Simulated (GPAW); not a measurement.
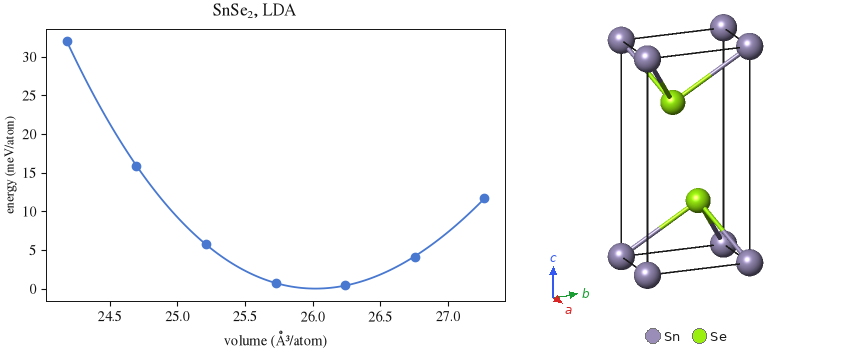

The plot gives the computed energy against volume for SnSe₂, space group P-3m1 (No. 164). The conventional cell is drawn beside the plot.

Cell as given: a = 3.811 Å, b = 3.811 Å, c = 6.136 Å, α = 90.00°, β = 90.00°, γ = 120.00°; 3 atoms.

How it was computed, with GPAW 26.7.0: PAW DFT in plane waves, on a grid or in atomic orbitals, no spin polarisation; energies at scaled volumes of the given cell, shape and fractions fixed, counted from the fit's minimum, third-order Birch-Murnaghan fit. Level: LDA.

| setting | value |
| --- | --- |
| k mesh | 6×6×3 |
| occupations | Fermi–Dirac |
| smearing width | 0.05 eV |
| potentials | JTH PAW 2.0 |
| wave cutoff | 600 eV |
| program settings | basis pw |

The numbers behind the figure:

```
volume (Å³/atom)  energy (meV/atom)
           24.18              32.01
           24.70              15.89
           25.21               5.72
           25.73               0.72
           26.24               0.43
           26.76               4.13
           27.27              11.66
```

Keep in mind: outside data set cut short; the atomic fractions, and in a volume scan the shape, are frozen while scaling, which makes layered, chain and framework solids too stiff.

Cost: the LDA equation of state behind this (3 atoms in its input) took 2.4 min (wall time) on one thread of Arm Neoverse V1. The host was shared with other jobs, which can slow a run.
